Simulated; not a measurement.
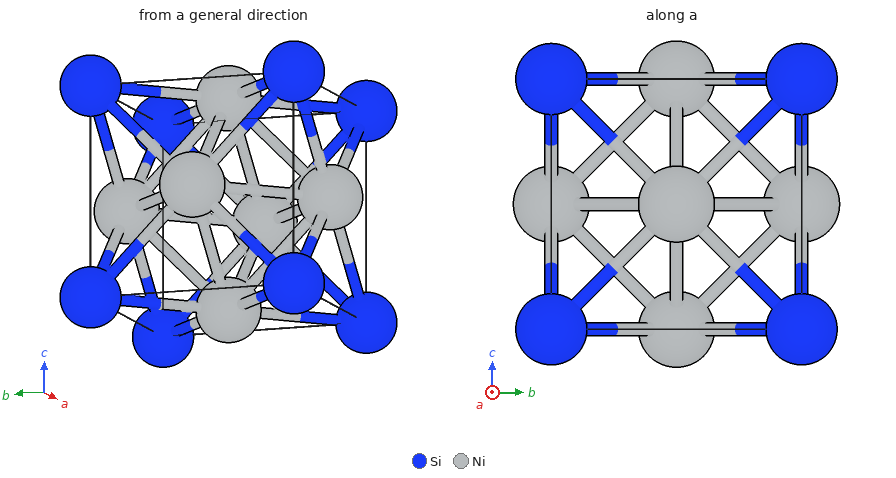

Shown here is a ball-and-stick view of the crystal, taken from a general direction and along the a axis. The conventional unit cell is outlined; an atom on or near a face, edge or corner is repeated at each equivalent position.

Unit-cell dimensions: a = 3.506 Å, b = 3.506 Å, c = 3.506 Å, α = 90.00°, β = 90.00°, γ = 90.00°.

Question: Formula?

Answer: SiNi3. The cell holds 1 Si, 3 Ni, counting shared atoms by their share.

Question: Give the space group.

Answer: Pm-3m (No. 221), with Si on 1a and Ni on 3c.

Question: Name the prototype.

Answer: Cu₃Au (L1₂) type.

Question: In how many dimensions do the bonds extend?

Answer: The bonds build a three-dimensional framework.

Its origin is a structure as deposited in the Crystallography Open Database. The structure drawn was relaxed with DFT PBE, scalar-relativistic, plane waves, PAW.

Run time: the PBE cell relaxation behind this (4 atoms in its input) needed 5.9 min on 2 threads of Arm Neoverse V2, with a peak memory of 0.81 GiB. The host was shared, and the program was a development build.
